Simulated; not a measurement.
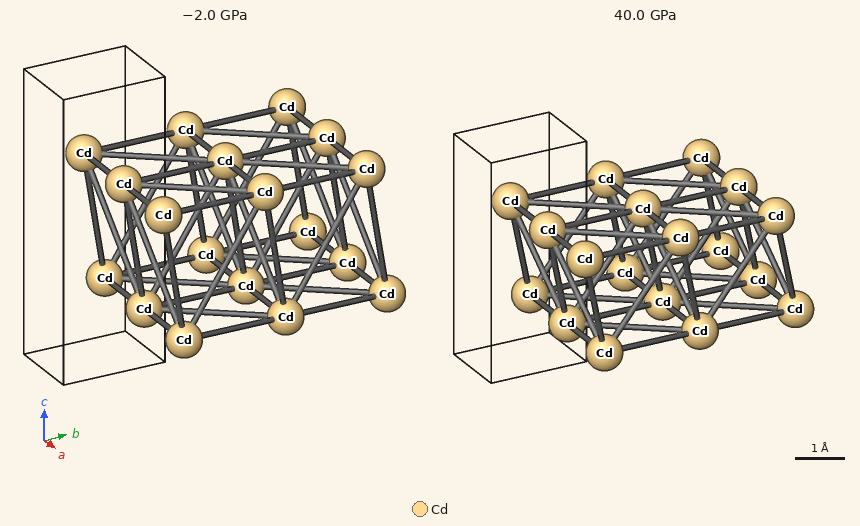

A crystal of Cd (set up in P6_3/mmc), relaxed (cell and atoms) at several target pressures. The picture shows the first and the last member. A ball-and-stick model of the cell of the calculation, repeated 3 × 3 × 1 with one cell outlined, seen slightly off an axis.

Computed with an electronic-structure code: DFT r2SCAN, scalar-relativistic, plane waves, PAW. (plane-wave cutoff 500 eV; k-point mesh 18 × 18 × 8 at −2.0 to 20.0, 18 × 18 × 10 at 40.0 GPa; occupations gaussian; smearing width 0.1 eV; no spin polarisation; cell and atoms relaxed; force threshold 0.008 eV/Å)

```csv
pressure (GPa),volume (Å³/atom),a (Å),c (Å)
−2.0,23.153,2.986,5.996
0.0,22.020,2.962,5.797
2.0,21.207,2.942,5.659
5.0,20.119,2.939,5.378
10.0,?,?,?
20.0,17.483,2.891,4.830
40.0,15.794,2.807,4.631
```

Q: One row is withheld. What does the calculation give there?

A: Murnaghan's form V = V₀(1 + B′P/B₀)^(−1/B′), with V₀ = 22.020 Å³ from the row at zero pressure, fits the other rows with B₀ = 44.9 GPa and B′ = 5.19 (largest miss 0.052 Å³). At 10.0 GPa it gives 22.020 × (1 + 5.19 × 10.0/44.9)^(−1/5.19) = 18.990 Å³ per atom. The calculation gives 19.048 Å³/atom (a = 2.902 Å, c = 5.224 Å). The estimate is 0.058 Å³/atom too low. From the first member to the last: Cd–Cd 3.458 → 2.826 Å, Cd–Cd 2.986 → 2.807 Å.

The whole series:

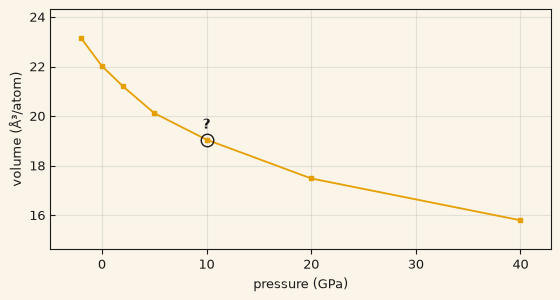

Whether another phase lies lower wasn't checked.

Run times: 7 of the runs behind this (inputs of 2 atoms) took 86 s to 2.4 min of wall time each (median 89 s), on one thread of Arm Neoverse V2. For example: r2SCAN cell relaxation, 1.9 min. Launch command: `dft run input.yaml --threads 1 --pin off --max-ram 2560MiB --backend cpu --events-out ev --progress --plain --runs-dir out`. The hosts were shared, so the times are rough. The program was a development build.
